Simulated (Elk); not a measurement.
**Density-of-states calculation of Ga$_{2}$Pt (part 2 of 2)**

Ga$_{2}$Pt (Fm-3m, 3 atoms in the cell); DFT, PBE, all-electron APW+lo, core hole, Dirac cores, scalar-relativistic bands, no spin polarisation (Elk 11.2.3 (patched build)); R·Gmax 7, 8×8×8 k-mesh. The structure derives from an entry of the Crystallography Open Database. It belongs to a series of runs on one base structure; here: hole of 0.5 electron in 1s of atom 1 (Ga).

Geometry of the input (Å; fractional positions):
```
0.0000  2.9555  2.9555
2.9555  0.0000  2.9555
2.9555  2.9555  0.0000
Ga 0.2500  0.2500  0.2500
Ga 0.7500  0.7500  0.7500
Pt 0.0000  0.0000  0.0000
```

**INFO.OUT, continued**
```
Charges :
 core                        :    83.50000000
 valence                     :    56.50000000
 interstitial                :    5.730721195
 muffin-tins (core leakage)
  species : 1 (Ga_h1)
   atom 1                    :    28.94906521     (  0.2416301832E-02)
  species : 2 (Ga)
   atom 1                    :    29.08503154     (  0.3362554193E-02)
  species : 3 (Pt)
   atom 1                    :    76.23518205     (  0.9801960263E-03)
 total in muffin-tins        :    134.2692788
 total calculated charge     :    139.9928829
 total charge                :    140.0000000
 error                       :   0.7117123569E-02

┌─────────────────┐
│ Loop number : 2 │
└─────────────────┘

Energies :
 Fermi                       :     0.19774076298520
 sum of occupied eigenvalues :     -13412.703514989
 electron kinetic            :      24871.863422647
 core electron kinetic       :      23776.169492813
 Coulomb                     :     -46514.673219285
 Coulomb potential           :     -37638.703119201
 nuclear-nuclear             :     -2083.9965833400
 electron-nuclear            :     -51268.013299227
 Hartree                     :      6837.3366632819
 Madelung                    :     -27695.321659685
 xc potential                :     -645.86381843519
 exchange                    :     -495.73739720685
 correlation                 :     -7.8501251951049
 electron entropic           :    -0.94150182850248E-03
 total energy                :     -22146.398260542

Charges :
 core                        :    83.50000000
 valence                     :    56.50000000
 interstitial                :    5.719975063
 muffin-tins (core leakage)
  species : 1 (Ga_h1)
   atom 1                    :    28.94632299     (  0.2415416557E-02)
  species : 2 (Ga)
   atom 1                    :    29.08299802     (  0.3360663517E-02)
  species : 3 (Pt)
   atom 1                    :    76.25070393     (  0.9777095292E-03)
 total in muffin-tins        :    134.2800249
 total calculated charge     :    139.9928878
 total charge                :    140.0000000
 error                       :   0.7112217374E-02

RMS change in Kohn-Sham potential (target) :   0.2102013493     (  0.1000000000E-05)
Absolute change in total energy (target)   :   0.3328050425     (  0.1000000000E-04)

[... loops left out ...]

┌──────────────────┐
│ Loop number : 16 │
└──────────────────┘

Energies :
 Fermi                       :     0.30396155544911
 sum of occupied eigenvalues :     -13403.581925116
 electron kinetic            :      24880.795101247
 core electron kinetic       :      23776.232541127
 Coulomb                     :     -46522.157558904
 Coulomb potential           :     -37625.782927843
 nuclear-nuclear             :     -2083.9965833400
 electron-nuclear            :     -51296.157719962
 Hartree                     :      6857.9967443980
 Madelung                    :     -27709.266094983
 xc potential                :     -658.59409852097
 exchange                    :     -496.25164309049
 correlation                 :     -7.8524164202153
 electron entropic           :    -0.83925384680330E-03
 total energy                :     -22145.467356422

Charges :
 core                        :    83.50000000
 valence                     :    56.50000000
 interstitial                :    5.393905657
 muffin-tins (core leakage)
  species : 1 (Ga_h1)
   atom 1                    :    28.91846892     (  0.2337656387E-02)
  species : 2 (Ga)
   atom 1                    :    29.07653243     (  0.3233303610E-02)
  species : 3 (Pt)
   atom 1                    :    76.61109299     (  0.8922647300E-03)
 total in muffin-tins        :    134.6060943
 total calculated charge     :    139.9931561
 total charge                :    140.0000000
 error                       :   0.6843884017E-02

RMS change in Kohn-Sham potential (target) :   0.6563324943E-07 (  0.1000000000E-05)
Absolute change in total energy (target)   :   0.8118298865E-05 (  0.1000000000E-04)

Convergence targets achieved

┌──────────────────┐
│ Loop number : 17 │
└──────────────────┘

Energies :
 Fermi                       :     0.30396155332422
 sum of occupied eigenvalues :     -13403.581928110
 electron kinetic            :      24880.795101159
 core electron kinetic       :      23776.232540212
 Coulomb                     :     -46522.157561659
 Coulomb potential           :     -37625.782927151
 nuclear-nuclear             :     -2083.9965833400
 electron-nuclear            :     -51296.157726310
 Hartree                     :      6857.9967479915
 Madelung                    :     -27709.266098083
 xc potential                :     -658.59410211799
 exchange                    :     -496.25164316543
 correlation                 :     -7.8524164172822
 electron entropic           :    -0.83925370091022E-03
 total energy                :     -22145.467359336

Charges :
 core                        :    83.50000000
 valence                     :    56.50000000
 interstitial                :    5.393905521
 muffin-tins (core leakage)
  species : 1 (Ga_h1)
   atom 1                    :    28.91846897     (  0.2337656406E-02)
  species : 2 (Ga)
   atom 1                    :    29.07653249     (  0.3233303518E-02)
  species : 3 (Pt)
   atom 1                    :    76.61109302     (  0.8922646625E-03)
 total in muffin-tins        :    134.6060945
 total calculated charge     :    139.9931561
 total charge                :    140.0000000
 error                       :   0.6843883807E-02

┌──────────────────────────────┐
│ Self-consistent loop stopped │
└──────────────────────────────┘

Warning : core states of species 1 leak from the muffin-tin :   0.2337656406E-02

Warning : core states of species 2 leak from the muffin-tin :   0.3233303518E-02

Warning : core states of species 3 leak from the muffin-tin :   0.8922646625E-03

Wrote STATE.OUT
```

**File LINENGY.OUT**
```
Species : 1 (Ga_h1), atom : 1
 APW functions :
  l = 0, energy derivative = 0 :   0.1500000000
  l = 1, energy derivative = 0 :   0.1500000000
  l = 2, energy derivative = 0 :   0.1500000000
  l = 3, energy derivative = 0 :   0.1500000000
  l = 4, energy derivative = 0 :   0.1500000000
  l = 5, energy derivative = 0 :   0.1500000000
  l = 6, energy derivative = 0 :   0.1500000000
  l = 7, energy derivative = 0 :   0.1500000000
  l = 8, energy derivative = 0 :   0.1500000000
 local-orbital functions :
  l.o. = 1, l = 0, energy derivative = 0 :   0.1500000000
  l.o. = 1, l = 0, energy derivative = 1 :   0.1500000000
  l.o. = 2, l = 1, energy derivative = 0 :   0.1500000000
  l.o. = 2, l = 1, energy derivative = 1 :   0.1500000000
  l.o. = 3, l = 2, energy derivative = 0 :   0.1500000000
  l.o. = 3, l = 2, energy derivative = 1 :   0.1500000000
  l.o. = 4, l = 2, energy derivative = 0 :   0.1500000000
  l.o. = 4, l = 2, energy derivative = 0 :  -0.4128870992
  l.o. = 5, l = 2, energy derivative = 0 :   0.1500000000
  l.o. = 5, l = 2, energy derivative = 1 :   0.1500000000
  l.o. = 5, l = 2, energy derivative = 2 :   0.1500000000

Species : 2 (Ga), atom : 1
 APW functions :
  l = 0, energy derivative = 0 :   0.1500000000
  l = 1, energy derivative = 0 :   0.1500000000
  l = 2, energy derivative = 0 :   0.1500000000
  l = 3, energy derivative = 0 :   0.1500000000
  l = 4, energy derivative = 0 :   0.1500000000
  l = 5, energy derivative = 0 :   0.1500000000
  l = 6, energy derivative = 0 :   0.1500000000
  l = 7, energy derivative = 0 :   0.1500000000
  l = 8, energy derivative = 0 :   0.1500000000
 local-orbital functions :
  l.o. = 1, l = 0, energy derivative = 0 :   0.1500000000
  l.o. = 1, l = 0, energy derivative = 1 :   0.1500000000
  l.o. = 2, l = 1, energy derivative = 0 :   0.1500000000
  l.o. = 2, l = 1, energy derivative = 1 :   0.1500000000
  l.o. = 3, l = 2, energy derivative = 0 :   0.1500000000
  l.o. = 3, l = 2, energy derivative = 1 :   0.1500000000
  l.o. = 4, l = 2, energy derivative = 0 :   0.1500000000
  l.o. = 4, l = 2, energy derivative = 0 :  -0.2287753309
  l.o. = 5, l = 2, energy derivative = 0 :   0.1500000000
  l.o. = 5, l = 2, energy derivative = 1 :   0.1500000000
  l.o. = 5, l = 2, energy derivative = 2 :   0.1500000000

Species : 3 (Pt), atom : 1
 APW functions :
  l = 0, energy derivative = 0 :   0.1500000000
  l = 1, energy derivative = 0 :   0.1500000000
  l = 2, energy derivative = 0 :   0.1500000000
  l = 3, energy derivative = 0 :   0.1500000000
  l = 4, energy derivative = 0 :   0.1500000000
  l = 5, energy derivative = 0 :   0.1500000000
  l = 6, energy derivative = 0 :   0.1500000000
  l = 7, energy derivative = 0 :   0.1500000000
  l = 8, energy derivative = 0 :   0.1500000000
 local-orbital functions :
  l.o. = 1, l = 0, energy derivative = 0 :   0.1500000000
  l.o. = 1, l = 0, energy derivative = 1 :   0.1500000000
  l.o. = 2, l = 1, energy derivative = 0 :   0.1500000000
  l.o. = 2, l = 1, energy derivative = 1 :   0.1500000000
  l.o. = 3, l = 2, energy derivative = 0 :   0.1500000000
  l.o. = 3, l = 2, energy derivative = 1 :   0.1500000000
  l.o. = 4, l = 3, energy derivative = 0 :   0.1500000000
  l.o. = 4, l = 3, energy derivative = 1 :   0.1500000000
  l.o. = 5, l = 3, energy derivative = 0 :   0.1500000000
  l.o. = 5, l = 3, energy derivative = 0 :   -2.169644276
  l.o. = 6, l = 1, energy derivative = 0 :   0.1500000000
  l.o. = 6, l = 1, energy derivative = 0 :   -1.643690434
  l.o. = 7, l = 2, energy derivative = 0 :   0.1500000000
  l.o. = 7, l = 2, energy derivative = 0 :   0.2543886560
  l.o. = 8, l = 3, energy derivative = 0 :   0.1500000000
  l.o. = 8, l = 3, energy derivative = 1 :   0.1500000000
  l.o. = 8, l = 3, energy derivative = 2 :   0.1500000000
```

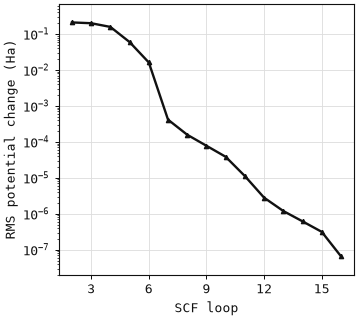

Figure 1. Convergence of the self-consistent field: RMS potential change against the SCF loop. The residual falls at every step.

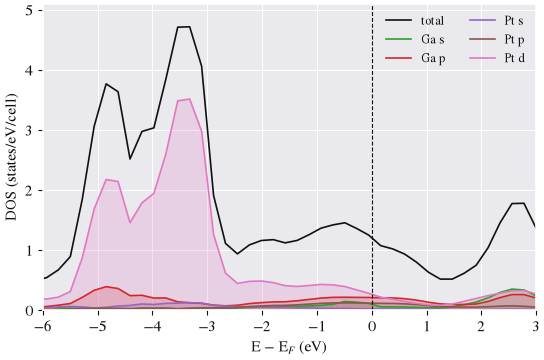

Figure 2. Density of states (resolved by atom and angular momentum inside the muffin-tin spheres), with energies from the Fermi level.

**Key numbers**

| quantity | value |
| --- | --- |
| outcome | converged |
| space group (tolerance 0.01 Å) | Fm-3m (225) |
| total energy | −22145.467359 hartree |
| Fermi energy | 0.303962 hartree |
| wall time | 69 s |
| peak memory | 0.08 GiB |

**Notes**

The program warns: core states of species 1 leak from the muffin-tin; core states of species 2 leak from the muffin-tin; core states of species 3 leak from the muffin-tin. Spin–orbit coupling is left out, which matters for Pt.

Hardware: one thread of Intel Xeon Platinum 8259CL (Skylake/Cascade Lake). The host was shared with other jobs.
